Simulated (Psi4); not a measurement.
**C3H6O (acetone), step by step**

We compute a geometry optimisation (singlet C3H6O, B3LYP/def2-SVPD), then the energy (doublet C3H6O+, UB3LYP/def2-SVPD), then a structure relaxation (doublet C3H6O+, UB3LYP/def2-SVPD), then a single-point energy (doublet C3H6O−, UB3LYP/def2-SVPD), then a structure relaxation (doublet C3H6O−, UB3LYP/def2-SVPD) of C3H6O. 

The calculation is run with Psi4 1.11.

**Measured values to compare with.**

NIST CCCBDB quotes, for the gas: dipole moment 2.88 D.

How close the calculation comes is told below.

### 1 The molecule

The species is C3H6O (10 atoms), meant as a singlet with charge 0. As SMILES, `CC(C)=O`. The shape is that of a PBE0-D4/def2-TZVP optimisation. The run starts from this shape.

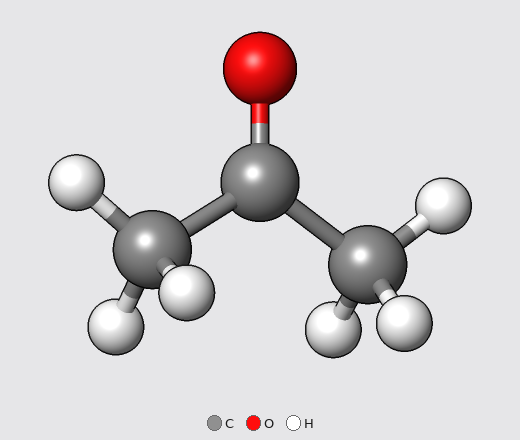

Viewed from a chosen angle; carbon grey, oxygen red, hydrogen white.

### 2 A structure relaxation at B3LYP/def2-SVPD (density fitting) (run 1)

Input file c3h6o.dat:

```
memory 1.6 GB

molecule {
  0 1
  C     -0.763500     0.843700    -0.605500
  C      0.498000     0.046700    -0.400600
  C      0.525100    -0.866200     0.797100
  O      1.435000     0.134800    -1.154100
  H     -1.637300     0.186500    -0.611300
  H     -0.898500     1.540800     0.227000
  H     -0.707800     1.399400    -1.539600
  H     -0.233900    -1.646100     0.683600
  H      1.506700    -1.325600     0.895800
  H      0.276100    -0.314000     1.707400
  symmetry c1
}


e = opt('b3lyp/def2-SVPD')
```

The run is started by

```sh
$ psi4 -i c3h6o.dat -o c3h6o.out -n 1
```

c3h6o.out:

```text
[...]
  Running in c1 symmetry.
[...]
  Nuclear repulsion =  119.918713603368218
[...]
  Multiplicity = 1
[...]
  Nalpha       = 16
  Nbeta        = 16
[...]
    Number of basis functions: 131
[...]
   @DF-RKS iter   1:  -192.66244894748050   -2.13514e-01   6.63372e-03 ADIIS/DIIS
[...]
   @DF-RKS iter   6:  -193.02945562427956   -1.13687e-12   2.51402e-09 DIIS
[...]
  @DF-RKS Final Energy:  -193.02945562427956
   => Energetics <=
    Nuclear Repulsion Energy =            119.1176099836996656
    One-Electron Energy =                -496.3785058274028188
    Two-Electron Energy =                 206.0954080870143059
    DFT Exchange-Correlation Energy =     -21.8639678675907092
    Empirical Dispersion Energy =           0.0000000000000000
    VV10 Nonlocal Energy =                  0.0000000000000000
    Total Energy =                       -193.0294556242795636
[...]
 Multipole Moments:
 ------------------------------------------------------------------------------------
     Multipole            Electronic (a.u.)      Nuclear  (a.u.)        Total (a.u.)
 ------------------------------------------------------------------------------------
 L = 1.  Multiply by 2.5417464519 to convert [e a0] to [Debye]
 Dipole X            :          2.9956466           -3.9551272           -0.9594807
 Dipole Y            :          0.2803365           -0.3701209           -0.0897844
 Dipole Z            :         -2.4102646            3.1822661            0.7720015
 Magnitude           :                                                    1.2347675
[...]
  -Total Gradient:
     Atom            X                  Y                   Z
    ------   -----------------  -----------------  -----------------
       1        0.000001013412     0.000026745004    -0.000001905066
       2       -0.000045696199     0.000002345888     0.000045218697
       3        0.000001948388    -0.000033766634    -0.000009003165
       4        0.000029006289     0.000001267671    -0.000025350164
       5        0.000003625162    -0.000003583555    -0.000003754342
       6       -0.000009150819    -0.000012585020    -0.000003412484
       7        0.000001703555    -0.000009487290     0.000005017469
       8       -0.000000258623     0.000011835155     0.000012862192
       9       -0.000005478068     0.000009570556    -0.000001738668
      10        0.000004485648     0.000005905253    -0.000002799358
[...]
```

On the terminal:

```text
Optimizer: Optimization complete!
```

It took 50 s on 1 thread of Intel Xeon 6975P-C (Granite Rapids), shared host; peak memory 1.1 GiB.

Step by step:

| step | energy from the first frame kept (eV) | largest force (eV/Å) |
| --- | --- | --- |
| 0 | 0.0000 | 0.7392 |
| 1 | -0.0121 | 0.0551 |
| 2 | -0.0122 | 0.0254 |
| 3 | -0.0121 | 0.0681 |
| 4 | -0.0122 | 0.0067 |
| 5 | -0.0123 | 0.0033 |

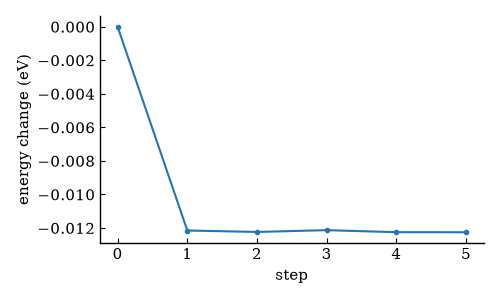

Energy along the run.

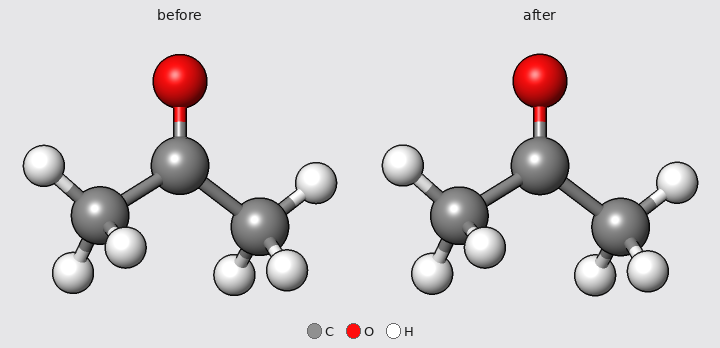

Before and after, at one scale.

After the run. Bond lengths: C1–C2 1.516 Å, C2–C3 1.516 Å, C2–O4 1.214 Å, C1–H5 1.101 Å, C1–H6 1.102 Å, C1–H7 1.096 Å, C3–H8 1.102 Å, C3–H9 1.096 Å, C3–H10 1.101 Å. Some angles: C1–C2–C3 116.8°, C1–C2–O4 121.6°, C3–C2–O4 121.6°, C2–C1–H5 110.7°, C2–C1–H6 109.7°, C2–C1–H7 110.1°, C2–C3–H8 109.7°, C2–C3–H9 110.1°, C2–C3–H10 110.7°, H5–C1–H6 106.7°.

### 3 The doublet cation: the energy at UB3LYP/def2-SVPD (density fitting) (run 2)

Input file calc.dat:

```
memory 1600 MB

molecule {
  1 2
  C     -0.770660     0.852318    -0.609950
  C      0.496367     0.046570    -0.399267
  C      0.529042    -0.874731     0.804522
  O      1.439351     0.134829    -1.157979
  H     -1.653497     0.194576    -0.611055
  H     -0.904194     1.559625     0.224206
  H     -0.712104     1.405861    -1.553520
  H     -0.229589    -1.665217     0.688193
  H      1.520458    -1.330326     0.902951
  H      0.272937    -0.323477     1.722437
  units angstrom
  symmetry c1
}

set basis def2-SVPD
set reference uks

e = energy('b3lyp')
print_variables()
```

The run is started by

```sh
$ psi4 -i calc.dat -o calc.out -n 1
```

calc.out:

```text
[...]
  Running in c1 symmetry.
[...]
  Nuclear repulsion =  119.117600659280271
[...]
  Multiplicity = 2
[...]
  Nalpha       = 16
  Nbeta        = 15
[...]
    Number of basis functions: 131
[...]
   @DF-UKS iter   1:  -192.47017582973911   -6.85816e-02   4.89736e-03 DIIS/ADIIS
[...]
   @DF-UKS iter   9:  -192.67231201363307   -2.85532e-07   8.21197e-07 DIIS
[...]
   @S^2 Observed:                7.560330710E-01
[...]
    Orbital Energies [Eh]
    ---------------------
    Alpha Occupied:
       1A    -19.529380     2A    -10.586422     3A    -10.448880
       4A    -10.448847     5A     -1.399658     6A     -1.034409
       7A     -0.961807     8A     -0.821458     9A     -0.774766
      10A     -0.743591    11A     -0.741826    12A     -0.654451
      13A     -0.647876    14A     -0.636300    15A     -0.628283
      16A     -0.602160
    Alpha Virtual:
      17A     -0.312117    18A     -0.167783    19A     -0.112581
      20A     -0.107695    21A     -0.094740    22A     -0.093432
      23A     -0.086318    24A     -0.080339    25A     -0.072395
[...]
  @DF-UKS Final Energy:  -192.67231201363307
   => Energetics <=
    Nuclear Repulsion Energy =            119.1176006592802707
    One-Electron Energy =                -487.5804735782177772
    Two-Electron Energy =                 197.3626569873614187
    DFT Exchange-Correlation Energy =     -21.5720960820570120
    Empirical Dispersion Energy =           0.0000000000000000
    VV10 Nonlocal Energy =                  0.0000000000000000
    Total Energy =                       -192.6723120136330749
[...]
 Multipole Moments:
 ------------------------------------------------------------------------------------
     Multipole            Electronic (a.u.)      Nuclear  (a.u.)        Total (a.u.)
 ------------------------------------------------------------------------------------
 L = 1.  Multiply by 2.5417464519 to convert [e a0] to [Debye]
 Dipole X            :          3.1700213           -3.9551271           -0.7851058
 Dipole Y            :          0.2966858           -0.3701204           -0.0734346
 Dipole Z            :         -2.5505373            3.1822654            0.6317281
 Magnitude           :                                                    1.0103782
[...]
```

It took 16 s on 1 thread of Intel Xeon 6975P-C (Granite Rapids), shared host; peak memory 1 GiB.

### 4 The doublet cation: a structure relaxation at UB3LYP/def2-SVPD (density fitting) (run 3)

Input file c3h6o.xyz:

```xyz
10
C3H6O
C     -0.770660     0.852318    -0.609950
C      0.496367     0.046570    -0.399267
C      0.529042    -0.874731     0.804522
O      1.439351     0.134829    -1.157979
H     -1.653497     0.194576    -0.611055
H     -0.904194     1.559625     0.224206
H     -0.712104     1.405861    -1.553520
H     -0.229589    -1.665217     0.688193
H      1.520458    -1.330326     0.902951
H      0.272937    -0.323477     1.722437
```

Input file c3h6o.py:

```python
import psi4

psi4.set_memory('1600 MB')
psi4.set_num_threads(1)
psi4.core.set_output_file('output.dat', False)

with open('c3h6o.xyz') as f:
    atoms = ''.join(f.readlines()[2:])
m = psi4.geometry('1 2\n' + atoms + 'symmetry c1')

psi4.set_options(dict(reference='uks', geom_maxiter=50))

e, wfn = psi4.optimize("b3lyp/def2-SVPD", return_wfn=True)
print(f'total energy {e:.8f} hartree = {e * 27.211386:.5f} eV')
print(m.to_string(dtype='xyz', units='Angstrom'))
for k, v in sorted(psi4.core.scalar_variables().items()):
    print(f'{k:45s} {v:18.10f}')
```

The run is started by

```sh
$ python c3h6o.py
```

output.dat:

```text
[...]
  Running in c1 symmetry.
[...]
  Nuclear repulsion =  119.117600659280271
[...]
  Multiplicity = 2
[...]
  Nalpha       = 16
  Nbeta        = 15
[...]
    Number of basis functions: 131
[...]
   @DF-UKS iter   1:  -192.47017582973911   -6.85816e-02   4.89736e-03 DIIS/ADIIS
[...]
   @DF-UKS iter   8:  -192.67522636810304   -3.89377e-12   4.61178e-09 DIIS
[...]
   @S^2 Observed:                7.558203132E-01
[...]
  @DF-UKS Final Energy:  -192.67522636810304
   => Energetics <=
    Nuclear Repulsion Energy =            119.3326248868299331
    One-Electron Energy =                -488.0258632263830805
    Two-Electron Energy =                 197.5937457163305737
    DFT Exchange-Correlation Energy =     -21.5757337448804698
    Empirical Dispersion Energy =           0.0000000000000000
    VV10 Nonlocal Energy =                  0.0000000000000000
    Total Energy =                       -192.6752263681030399
[...]
 Multipole Moments:
 ------------------------------------------------------------------------------------
     Multipole            Electronic (a.u.)      Nuclear  (a.u.)        Total (a.u.)
 ------------------------------------------------------------------------------------
 L = 1.  Multiply by 2.5417464519 to convert [e a0] to [Debye]
 Dipole X            :          2.9995645           -3.7600226           -0.7604581
 Dipole Y            :          0.2809860           -0.3519954           -0.0710094
 Dipole Z            :         -2.4130692            3.0250963            0.6120271
 Magnitude           :                                                    0.9787319
[...]
  -Total Gradient:
     Atom            X                  Y                   Z
    ------   -----------------  -----------------  -----------------
       1       -0.000030002431     0.000078408979     0.000053948106
       2        0.000106109969     0.000086495268     0.000007084266
       3       -0.000074134643    -0.000136485480    -0.000029130221
       4       -0.000029559401    -0.000027838802    -0.000006017398
       5       -0.000012946354     0.000000684918    -0.000024565167
       6       -0.000032506744    -0.000032815287    -0.000023536976
       7        0.000007340826    -0.000019385722    -0.000030432211
       8        0.000011575261     0.000023663584     0.000048352992
       9        0.000027923390     0.000021510914    -0.000000888161
      10        0.000020677703     0.000005391835     0.000009708554
[...]
```

Wall time 1.7 min (1 thread of Intel Xeon 6975P-C (Granite Rapids), shared host); peak memory 1.1 GiB.

Steps, from the record of the run:

| step | energy from the first frame kept (eV) | largest force (eV/Å) |
| --- | --- | --- |
| 0 | 0.0000 | 0.9793 |
| 1 | -0.0743 | 0.2783 |
| 2 | -0.0790 | 0.0622 |
| 3 | -0.0791 | 0.0716 |
| 4 | -0.0779 | 0.1740 |
| 5 | -0.0793 | 0.0130 |
| 6 | -0.0793 | 0.0081 |

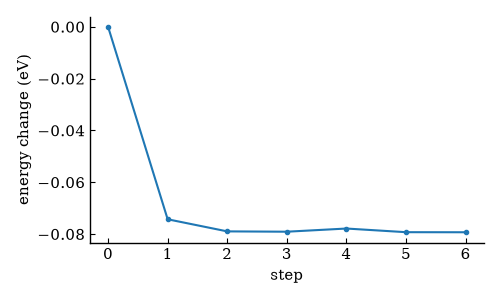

Energy along the run.

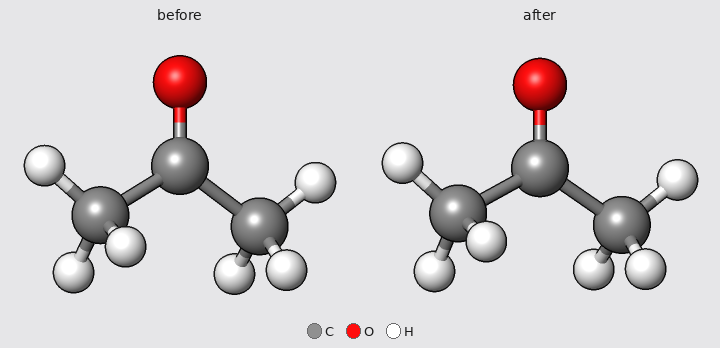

Before and after, at one scale.

After the run. Bond lengths: C1–C2 1.520 Å, C2–C3 1.520 Å, C2–O4 1.208 Å, C1–H5 1.101 Å, C1–H6 1.103 Å, C1–H7 1.095 Å, C3–H8 1.103 Å, C3–H9 1.095 Å, C3–H10 1.101 Å. Some angles: C1–C2–C3 121.9°, C1–C2–O4 119.0°, C3–C2–O4 119.0°, C2–C1–H5 107.0°, C2–C1–H6 105.9°, C2–C1–H7 111.4°, C2–C3–H8 105.9°, C2–C3–H9 111.4°, C2–C3–H10 107.0°, H5–C1–H6 109.2°.

### 5 The doublet anion: the energy at UB3LYP/def2-SVPD (density fitting) (run 4)

Input file calc.in:

```
memory 1600 MB

molecule geom {
  -1 2
  C
  C 1 1.516237
  C 2 1.516236 1 116.82232
  O 2 1.213529 3 121.58897 1 -179.99841
  H 1 1.100921 2 110.65584 4 127.13386
  H 1 1.101785 5 106.68503 2 -119.28992
  H 1 1.09552 5 110.11315 6 -118.7705
  H 3 1.101781 2 109.71143 4 -115.44492
  H 3 1.095518 8 109.52596 2 -120.94617
  H 3 1.100926 9 110.11127 8 117.01706
  symmetry c1
}

set basis def2-SVPD
set reference uks

energy('b3lyp')
print_variables()
```

The run is started by

```sh
$ psi4 calc.in calc.out -n 1
```

calc.out:

```text
[...]
  Running in c1 symmetry.
[...]
  Nuclear repulsion =  119.117596370975164
[...]
  Multiplicity = 2
[...]
  Nalpha       = 17
  Nbeta        = 16
[...]
    Number of basis functions: 131
[...]
   @DF-UKS iter   1:  -192.37678124637350    2.48133e-02   7.99610e-03 DIIS/ADIIS
[...]
   @DF-UKS iter  10:  -192.97448460436016   -1.97395e-07   8.14358e-07 DIIS
[...]
   @S^2 Observed:                7.536915718E-01
[...]
    Orbital Energies [Eh]
    ---------------------
    Alpha Occupied:
       1A    -18.857671     2A     -9.988828     3A     -9.988801
       4A     -9.980293     5A     -0.772502     6A     -0.541480
       7A     -0.494616     8A     -0.308232     9A     -0.251091
      10A     -0.239424    11A     -0.236524    12A     -0.202349
      13A     -0.173096    14A     -0.167346    15A     -0.128699
      16A     -0.013194    17A      0.135673
    Alpha Virtual:
      18A      0.161479    19A      0.194112    20A      0.224514
      21A      0.245035    22A      0.245127    23A      0.256720
      24A      0.268070    25A      0.270828    26A      0.276898
[...]
  @DF-UKS Final Energy:  -192.97448460436016
   => Energetics <=
    Nuclear Repulsion Energy =            119.1175963709751642
    One-Electron Energy =                -503.8857158841810815
    Two-Electron Energy =                 213.8927724587381363
    DFT Exchange-Correlation Energy =     -22.0991375498923510
    Empirical Dispersion Energy =           0.0000000000000000
    VV10 Nonlocal Energy =                  0.0000000000000000
    Total Energy =                       -192.9744846043601569
[...]
 Multipole Moments:
 ------------------------------------------------------------------------------------
     Multipole            Electronic (a.u.)      Nuclear  (a.u.)        Total (a.u.)
 ------------------------------------------------------------------------------------
 L = 1.  Multiply by 2.5417464519 to convert [e a0] to [Debye]
 Dipole X            :         -0.0001772           -0.0001790           -0.0003562
 Dipole Y            :          3.6286872           -4.3356946           -0.7070074
 Dipole Z            :          2.2313955           -2.6661928           -0.4347972
 Magnitude           :                                                    0.8300049
[...]
```

It took 15 s on 1 thread of Intel Xeon 6975P-C (Granite Rapids), shared host; peak memory 1 GiB.

### 6 The doublet anion: a geometry optimisation at UB3LYP/def2-SVPD (density fitting) (run 5)

calc.dat: that of step 3 with these lines changed.

```diff
@@ -1,5 +1,5 @@
-memory 1600 MB
+memory 1600 mb
 
-molecule {
-  1 2
+molecule m {
+  -1 2
   C     -0.770660     0.852318    -0.609950
@@ -14,3 +14,2 @@
   H      0.272937    -0.323477     1.722437
-  units angstrom
   symmetry c1
@@ -20,4 +19,4 @@
 set reference uks
+set geom_maxiter 50
 
-e = energy('b3lyp')
-print_variables()
+opt("b3lyp")
```

The run is started by

```sh
$ psi4 -n 1 calc.dat calc.out
```

calc.out:

```text
[...]
  Running in c1 symmetry.
[...]
  Nuclear repulsion =  119.117600659280271
[...]
  Multiplicity = 2
[...]
  Nalpha       = 17
  Nbeta        = 16
[...]
    Number of basis functions: 131
[...]
   @DF-UKS iter   1:  -192.37678099635838    2.48133e-02   7.99610e-03 ADIIS/DIIS
[...]
   @DF-UKS iter   8:  -192.99508344159290   -5.76961e-12   7.11106e-09 DIIS
[...]
   @S^2 Observed:                7.536423669E-01
[...]
  @DF-UKS Final Energy:  -192.99508344159290
   => Energetics <=
    Nuclear Repulsion Energy =            117.2328598689906158
    One-Electron Energy =                -500.0704482625033052
    Two-Electron Energy =                 211.8638527478623814
    DFT Exchange-Correlation Energy =     -22.0213477959425639
    Empirical Dispersion Energy =           0.0000000000000000
    VV10 Nonlocal Energy =                  0.0000000000000000
    Total Energy =                       -192.9950834415928966
[...]
 Multipole Moments:
 ------------------------------------------------------------------------------------
     Multipole            Electronic (a.u.)      Nuclear  (a.u.)        Total (a.u.)
 ------------------------------------------------------------------------------------
 L = 1.  Multiply by 2.5417464519 to convert [e a0] to [Debye]
 Dipole X            :          3.2703352           -4.2535033           -0.9831681
 Dipole Y            :          0.5197796           -1.0033694           -0.4835898
 Dipole Z            :         -2.3820767            2.7054243            0.3233477
 Magnitude           :                                                    1.1423801
[...]
  -Total Gradient:
     Atom            X                  Y                   Z
    ------   -----------------  -----------------  -----------------
       1        0.000035608888    -0.000053367725    -0.000015366059
       2        0.000072946392     0.000026490776    -0.000021746757
       3       -0.000016138665    -0.000000412289    -0.000070107555
       4       -0.000072092698    -0.000036931456     0.000019256997
       5       -0.000007839078     0.000009032888     0.000006204568
       6       -0.000001266415     0.000021890143     0.000010699624
       7       -0.000010507262     0.000010897496     0.000001885114
       8       -0.000002615850     0.000003080661     0.000015845247
       9        0.000003397414     0.000002294897     0.000009299786
      10        0.000007519338     0.000010990490     0.000028501251
[...]
```

The script printed:

```text
Optimizer: Optimization complete!
```

Wall time 3.7 min (1 thread of Intel Xeon 6975P-C (Granite Rapids), shared host); peak memory 1.1 GiB.

Step by step:

| step | energy from the first frame kept (eV) | largest force (eV/Å) |
| --- | --- | --- |
| 0 | 0.0000 | 6.3461 |
| 1 | -0.3231 | 1.8395 |
| 2 | -0.3510 | 0.5931 |
| 3 | -0.3552 | 0.1558 |
| 4 | -0.4075 | 0.9963 |
| 5 | -0.3853 | 1.9999 |
| 6 | -0.4876 | 1.0254 |
| 7 | -0.5391 | 0.4021 |
| 8 | -0.5546 | 0.3235 |
| 9 | -0.5596 | 0.0731 |
| 10 | -0.5604 | 0.0409 |
| 11 | -0.5605 | 0.0109 |
| 12 | -0.5605 | 0.0043 |

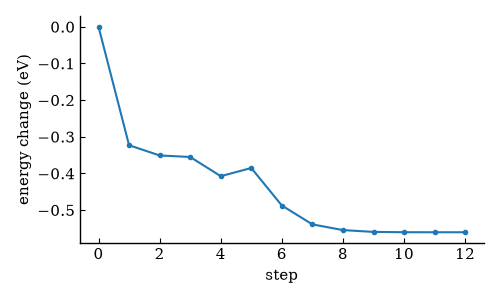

Energy along the run.

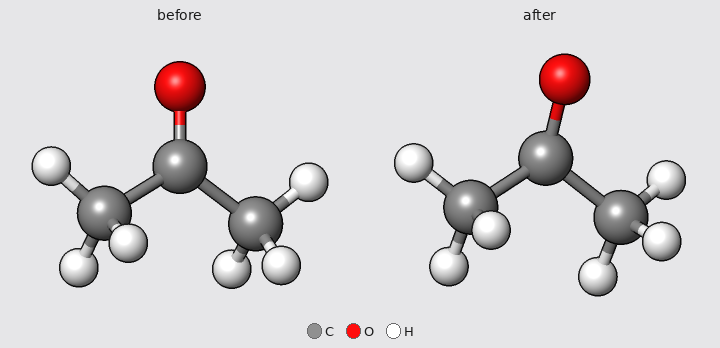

Before and after, at one scale.

After the run. Bond lengths: C1–C2 1.520 Å, C2–C3 1.520 Å, C2–O4 1.291 Å, C1–H5 1.104 Å, C1–H6 1.130 Å, C1–H7 1.101 Å, C3–H8 1.104 Å, C3–H9 1.101 Å, C3–H10 1.130 Å. Some angles: C1–C2–C3 114.3°, C1–C2–O4 118.2°, C3–C2–O4 118.2°, C2–C1–H5 113.0°, C2–C1–H6 111.2°, C2–C1–H7 110.2°, C2–C3–H8 113.0°, C2–C3–H9 110.2°, C2–C3–H10 111.2°, H5–C1–H6 106.9°.

### 7 Outcome

| quantity | value |
| --- | --- |
| run 1, B3LYP/def2-SVPD: total energy at the end | -193.02946 Eh |
| run 1, B3LYP/def2-SVPD: dipole moment | 3.14 D |
| run 1, B3LYP/def2-SVPD: HOMO energy | -7.09 eV |
| run 1, B3LYP/def2-SVPD: LUMO energy | -0.81 eV |
| run 1, B3LYP/def2-SVPD: HOMO–LUMO gap | 6.27 eV |
| doublet cation, run 2: total energy | -192.67231 Eh |
| doublet cation, run 2: HOMO energy (highest over α and β) | -16.39 eV |
| doublet cation, run 2: LUMO energy (lowest over α and β) | -12.36 eV |
| doublet cation, run 2: ⟨S²⟩ | 0.756 |
| doublet cation, run 3: total energy at the end | -192.67523 Eh |
| doublet cation, run 3: HOMO energy (highest over α and β) | -16.33 eV |
| doublet cation, run 3: LUMO energy (lowest over α and β) | -12.20 eV |
| doublet cation, run 3: ⟨S²⟩ | 0.756 |
| doublet anion, run 4: total energy | -192.97448 Eh |
| doublet anion, run 4: HOMO energy (highest over α and β) | 3.69 eV |
| doublet anion, run 4: LUMO energy (lowest over α and β) | 4.39 eV |
| doublet anion, run 4: ⟨S²⟩ | 0.754 |
| doublet anion, run 5: total energy at the end | -192.99508 Eh |
| doublet anion, run 5: HOMO energy (highest over α and β) | 2.42 eV |
| doublet anion, run 5: LUMO energy (lowest over α and β) | 4.31 eV |
| doublet anion, run 5: ⟨S²⟩ | 0.754 |
| adiabatic electron affinity (to the doublet anion, no zero-point term) | -0.935 eV |
| adiabatic ionisation energy (to the doublet cation, no zero-point term) | 9.639 eV |

In words: The adiabatic electron affinity (to the doublet anion, no zero-point term) is −0.94 eV (−90.2 kJ/mol). A negative value puts this state of the anion above the relaxed parent: the electron is not bound at this level, and such a value depends on the basis. The adiabatic ionisation energy (to the doublet cation, no zero-point term) is 9.64 eV (222 kcal/mol). The optimisation (run 1, B3LYP/def2-SVPD) took 6 steps and changed the energy by -0.012 eV. At B3LYP/def2-SVPD: The measured dipole moment is 2.88 D (NIST CCCBDB); the computed value is 0.26 D (9 %) too high. The optimisation (doublet cation, run 3) took 7 steps and changed the energy by -0.079 eV.
